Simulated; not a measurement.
**Energy of Ni$_{2}$Si along a shift of atoms along one path**

System: Ni$_{2}$Si (6 atoms in the cell).
Method: DFT PBEsol, scalar-relativistic, plane waves, PAW, no spin polarisation.

The 7 runs differ only in the geometry, by a shift of atoms along one path in a fixed cell. The shift s is measured from run 4: Ni6 moves along the Cartesian direction (0.00, 0.00, −1.00), and Si1, Si2 and Ni5 with it in fixed proportion. The structure derives from an entry of the Crystallography Open Database.

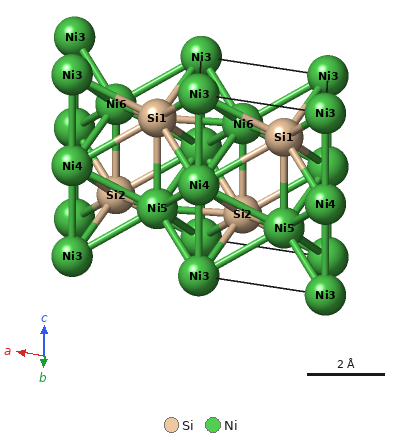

Figure 1. The structure of run 4 (ball-and-stick view of the cell of the calculation, repeated 2 × 1 × 1, seen at an oblique angle; atoms are numbered from 1 in the order of the input). An atom can appear more than once, as a periodic image.

### Input of run 4
```yaml
crystal:
  lattice:
    - [3.8684636248, 0.0, 0.0]
    - [-1.9342318124, 3.3501877727, 0.0]
    - [0.0, 0.0, 4.9169852794]
  atoms:
    - { symbol: Si, position: [0.3333333333, 0.6666666667, 0.7636026407] }
    - { symbol: Si, position: [0.6666666667, 0.3333333333, 0.2363973593] }
    - { symbol: Ni, position: [0.0, 0.0, 0.0] }
    - { symbol: Ni, position: [0.0, 0.0, 0.5] }
    - { symbol: Ni, position: [0.3333333333, 0.6666666667, 0.2652532488] }
    - { symbol: Ni, position: [0.6666666667, 0.3333333333, 0.7347467512] }
basis:
  ecutwfc: 420
kpoints:
  mp_grid: { grid: [12, 12, 10] }
hamiltonian:
  xc: pbesol
scf:
  occupations: { method: gaussian, width: 0.15 }
output:
  forces: true
  stress: true
  eigenvalues: true
```

Command:
```bash
dft run input.yaml --threads 2 --pin off --max-ram 5120MiB --backend cpu --events-out ev --progress --plain --runs-dir out
```

Lattice vectors (Å) and fractional positions of run 4:
```
   3.868464    0.000000    0.000000
  -1.934232    3.350188    0.000000
   0.000000    0.000000    4.916985
Si  0.333333  0.666667  0.763603
Si  0.666667  0.333333  0.236397
Ni  0.000000  0.000000  0.000000
Ni  0.000000  0.000000  0.500000
Ni  0.333333  0.666667  0.265253
Ni  0.666667  0.333333  0.734747
```

Run 5 differs from it as follows:
```diff
-    - { symbol: Si, position: [0.3333333333, 0.6666666667, 0.7636026407] }
-    - { symbol: Si, position: [0.6666666667, 0.3333333333, 0.2363973593] }
+    - { symbol: Si, position: [0.3333333333, 0.6666666667, 0.7704039611] }
+    - { symbol: Si, position: [0.6666666667, 0.3333333333, 0.2295960389] }
-    - { symbol: Ni, position: [0.3333333333, 0.6666666667, 0.2652532488] }
-    - { symbol: Ni, position: [0.6666666667, 0.3333333333, 0.7347467512] }
+    - { symbol: Ni, position: [0.3333333333, 0.6666666667, 0.2728798733] }
+    - { symbol: Ni, position: [0.6666666667, 0.3333333333, 0.7271201267] }
```

### Results, with one run withheld

```tsv
run	shift s of Ni6 (Å)	free energy per atom, from the lowest run given (meV)	pressure (GPa)	force along the path (eV/Å)
1	−0.3750	64.78	−0.92	2.611
2	−0.2250	15.50	−0.32	1.318
3	−0.0375	0.00	0.00	−0.333
4	0.0000	3.11	−0.07	−0.663
5	0.0375	?	?	?
6	0.1125	24.76	−0.48	−1.645
7	0.1875	49.43	−0.80	−2.298
```

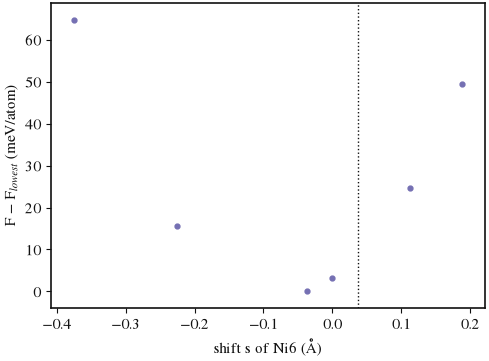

Figure 2. Free energy per atom of the runs given; the dotted line marks run 5.

What should run 5 give?

A cubic polynomial in the coordinate, fitted to the 6 runs given, misses them by at most 0.04 meV per atom. With x = s + 0.0562, it reads F = −0.7357 + 27.323 x + 731.79 x² + 4.434 x³ (meV per atom). At run 5 it gives 8.25 meV per atom, and the run itself gives 8.29. The slope of the fit gives a force −dF/ds of −0.987 eV/Å along the path (summed over the atoms that move), and the printed forces give −0.991 eV/Å. The fit has its minimum at s = −0.0749 Å.

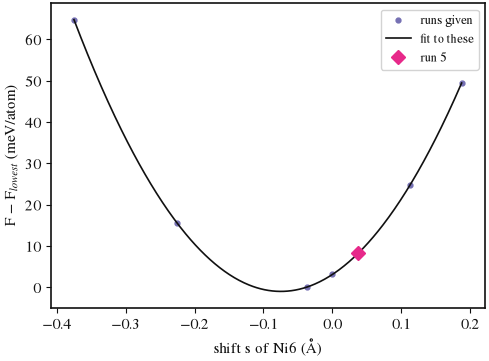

Figure 3. The fit and the withheld run.

### Output, shortened to warnings, some set-up lines, iterations and results (run 5)
```
Basis set: ecut = 420 eV, 1253 PW (Γ), exchange–correlation on 54×54×72 points (8 copies of the dense FFT grid, shifted against one another)
Symmetry: 12 space group operations
k-points: 162 of 1440
Initial density: superposition of atomic densities (neutral atoms: chi_scale 0, normalization atom), corrected by the library's trained network
[...]
SCF iter   1: F=—  HF=-24466.334127 eV  |F-HF|=—  |Δ(HF+E_count)|=         —  Δρ=2.00e-2  dr2=1.34e-1  ethr=1.77e-3  ⟨swp⟩=5.9  Hψ=28430  notcnv=0  defer=1
SCF iter   2: F=—  HF=-24466.312089 eV  |F-HF|=—  |Δ(HF+E_count)|=   2.20e-2  Δρ=4.56e-3  dr2=7.91e-3  ethr=1.68e-4  ⟨swp⟩=2.4  Hψ=14625  notcnv=0  defer=258
SCF iter   3: F=—  HF=-24466.310894 eV  |F-HF|=—  |Δ(HF+E_count)|=   1.19e-3  Δρ=1.55e-3  dr2=1.18e-3  ethr=9.88e-6  ⟨swp⟩=1.5  Hψ=7990  notcnv=0  defer=258
SCF iter   4: F=—  HF=-24466.310573 eV  |F-HF|=—  |Δ(HF+E_count)|=   3.21e-4  Δρ=4.02e-4  dr2=1.10e-4  ethr=1.48e-6  ⟨swp⟩=2.0  Hψ=10768  notcnv=0  defer=258
SCF iter   5: F=—  HF=-24466.310557 eV  |F-HF|=—  |Δ(HF+E_count)|=   1.66e-5  Δρ=1.79e-4  dr2=1.70e-5  ethr=1.37e-7  ⟨swp⟩=2.1  Hψ=9848  notcnv=0  defer=258
SCF iter   6: F=—  HF=-24466.310575 eV  |F-HF|=—  |Δ(HF+E_count)|=   1.83e-5  Δρ=5.62e-5  dr2=1.87e-6  ethr=2.13e-8  ⟨swp⟩=2.0  Hψ=10852  notcnv=0  defer=258
SCF iter   7: F=-24466.310575 eV  HF=-24466.310575 eV  |F-HF|=2.16e-8  |Δ(HF+E_count)|=   1.01e-9  Δρ=8.14e-6  dr2=3.41e-8  ethr=1.25e-10  ⟨swp⟩=7.7  Hψ=39385  notcnv=0
SCF 1 converged in 7 iterations: F = -24466.310575 eV  dr2 = 3.41e-8
SCF converged after 7 iterations
Free energy (F): -24466.310575 eV
Harris-Foulkes:  -24466.310575 eV  (|F-HF|=2.16e-8)
Internal energy: -24466.271264 eV  (E = F + TS)
E sigma→0 (E₀):  -24466.290920 eV
Entropy (-TS):   -0.039310 eV (-6.552 meV/atom)
Fermi energy:    17.660009 eV
--- Per-component energies (eV) ---
  E_band       = -1105.324359
  E_kinetic    = 1233.022729
  E_local      = -15803.249462  (includes V_loc(G=0)·N_el)
  E_nonlocal   = 2601.848202
  E_hartree    = 6759.010429
  E_xc         = -455.254577
  E_vxc        = -541.631417  (∫ρ·V_xc dr)
  E_paw        = -7385.274482  (= ΣΔE_a)
  E_vpaw       = -2113.345171  (= ΣTr[D̂ρ^β])
  E_aug_tail   = 0.002032  (compensation charges beyond the density's cutoff)
  E_ewald      = -11417.228413
  E_core_change = 0.852277  (= ΣΔE_core)
  E_smearing   = -0.039310  (= −TS)
  E_closure    = 0.000000  (closes the sum)
  Σ components = -24466.310575   (vs F -24466.310575, Δ=0.00e0)
--- Forces (eV/Å), atoms counted from 1 ---
  atom   1  Si     0.00000000     0.00000000    -0.15953937
  atom   2  Si     0.00000000    -0.00000000     0.15953937
  atom   3  Ni    -0.00000000     0.00000000     0.00000000
  atom   4  Ni    -0.00000000     0.00000000     0.00000000
  atom   5  Ni    -0.00000000     0.00000000    -0.35335784
  atom   6  Ni     0.00000000    -0.00000000     0.35335784
  max |Σ_I F_I| component: 3.70e-17 eV/Å
--- Stress (GPa, compression-positive) ---
       -0.036548      -0.000000      -0.000000
       -0.000000      -0.036548       0.000000
       -0.000000       0.000000      -0.450811
  P = ⅓ Tr σ = -0.1746 GPa (-1.746 kbar)
```

Notes: The run has no spin polarisation, so a magnetic state may lie lower.

Time and hardware: 7 timed runs behind this (PBEsol single point; inputs of 6 atoms) took 22 to 24 s of wall time each (median 23 s), on 2 threads of Intel Xeon at 2.5 GHz (Skylake/Cascade Lake). The hosts were shared with other jobs. The program was a development build.
